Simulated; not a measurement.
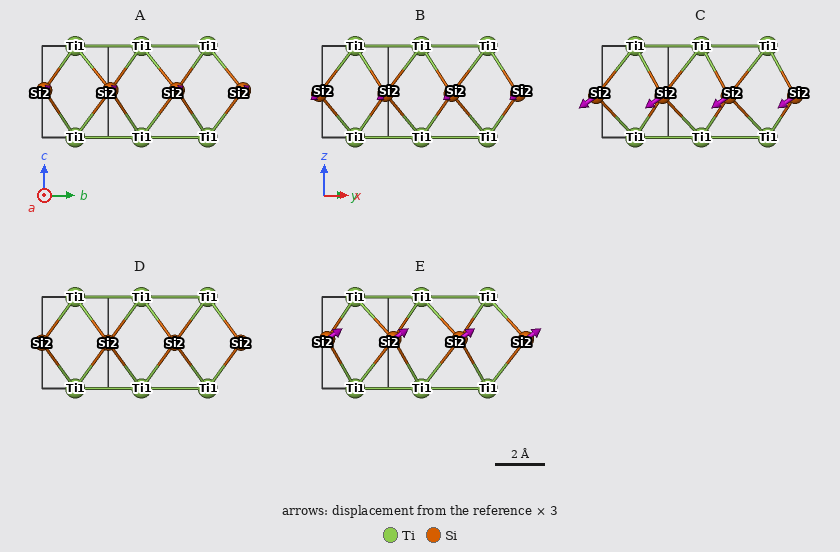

Energy scan for a crystal of TiSi (Cmmm), in which the whole Si sublattice is shifted rigidly, along Cartesian [1 1 1], all else fixed. Style: ball-and-stick. Shown: the cell of the calculation, repeated 3 × 3 × 1 with one cell outlined, along the a axis. Purple arrows: displacements from the reference.

Method: DFT PBE, scalar-relativistic, plane waves, PAW. Set-up: plane-wave cutoff 420 eV; k-point mesh 18 × 18 × 12; occupations gaussian; smearing width 0.15 eV; no spin polarisation. Energies (free energies at the smearing named) are counted from the cell as listed in its source, which wasn't relaxed.

Order these geometries by energy, lowest first.

Lowest first: D (the displacement 0.00 Å, 0.0 meV/cell), A (the displacement 0.1125 Å, 32.0 meV/cell), B (the displacement −0.15 Å, 57.4 meV/cell), E (the displacement 0.2625 Å, 182.8 meV/cell), C (the displacement −0.30 Å, 242.8 meV/cell). Over the whole scan: the lowest computed point lies at the displacement 0.00 Å (0.0 meV/cell). The end points stand at 242.8 meV/cell (−0.30 Å) and 242.8 meV/cell (0.30 Å). A fit over the points gives a curvature at zero of about 5 eV/Å² per cell. The well is symmetric. At the highest point the shortest interatomic distance is 2.39 Å, against 2.63 Å in the reference. The distortion takes the space group from Cmmm to P1.

Run times: 9 of the runs behind this (PBE single point; inputs of 2 atoms) took 16 to 94 s of wall time each (median 62 s), on one thread of Arm Neoverse V1. Launch command: `dft run input.yaml --threads 1 --pin off --max-ram 2560MiB --backend cpu --events-out ev --progress --plain --runs-dir out`. The hosts were shared with other jobs. The program was a development build.
